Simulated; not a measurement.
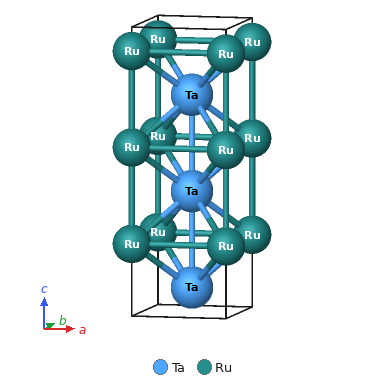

System: TaRu, space group P4/mmm (No. 123). The picture shows the cell.

Structure:
```
CELL_PARAMETERS angstrom
0.00000 -3.02346 0.00000
0.00000 0.00000 -3.38723
9.07037 0.00000 0.00000
ATOMIC_POSITIONS crystal
Ta 0.50000 0.50000 0.08332
Ta 0.50000 0.50000 0.41665
Ta 0.50000 0.50000 0.74998
Ru 0.00000 0.00000 0.91665
Ru 0.00000 0.00000 0.24998
Ru 0.00000 0.00000 0.58332
```

Calculation: rigid slide of a crystal across a plane by tilting cell vector c, one fault a cell, unrelaxed, by plane-wave density functional theory with PAW datasets, free energies less that of the undisturbed cell; scalar-relativistic. Level: PBEsol, no spin polarisation.

wave cutoff 420 eV; k mesh 19×17×7; occupations Gaussian; smearing width 0.15 eV; k shift (0, 0, 0) (mesh steps); start relaxed; height of the cut 0 (fraction of cell vector c); slip vector (1, 0) (multiples of cell vectors a and b).

The points at slip 0.6 and 0.8 follow from computed ones by symmetry.

What does the calculation give for the fault energy and shear traction against slip? The slip takes the values 0.0, 0.1, 0.2, 0.4, 0.6, 0.8.

The highest fault energy among the points, a lower bound to the barrier to rigid slip along this vector, is 2920 mJ/m² at slip 0.4; no local minimum, hence no metastable fault, shows among the points. The shear traction goes from 0.00 GPa at slip 0.0 to −28.79 GPa at 0.8, not monotonically, with a high of 28.79 GPa at 0.2.

```tsv
slip (fraction of the slip vector)	fault energy (mJ/m²)	shear traction (GPa)
0.0	0.0	0.00
0.1	233.0	15.24
0.2	904.6	28.79
0.4	2916.3	26.85
0.6	2916.3	-26.85
0.8	904.6	-28.79
```

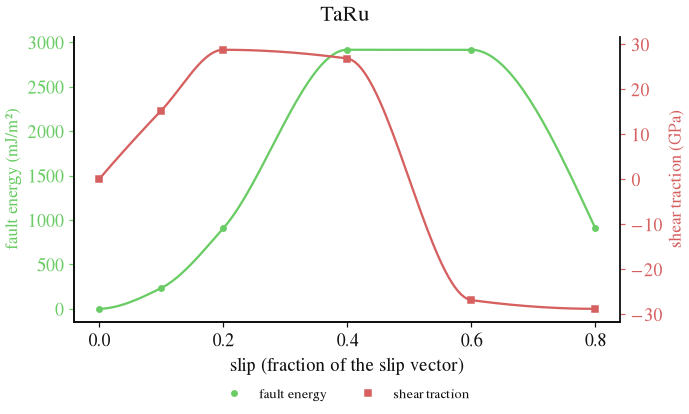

Timing: 4 of the runs behind this (PBEsol single point; inputs of 6 atoms) took 53 s to 2.8 min of wall time each, on 2 threads of Arm Neoverse V1. Launch command: `dft run input.yaml --threads 2 --pin off --max-ram 5120MiB --backend cpu --events-out ev --progress --plain --runs-dir out`. The hosts were shared, so the times are rough. The program was a development build.
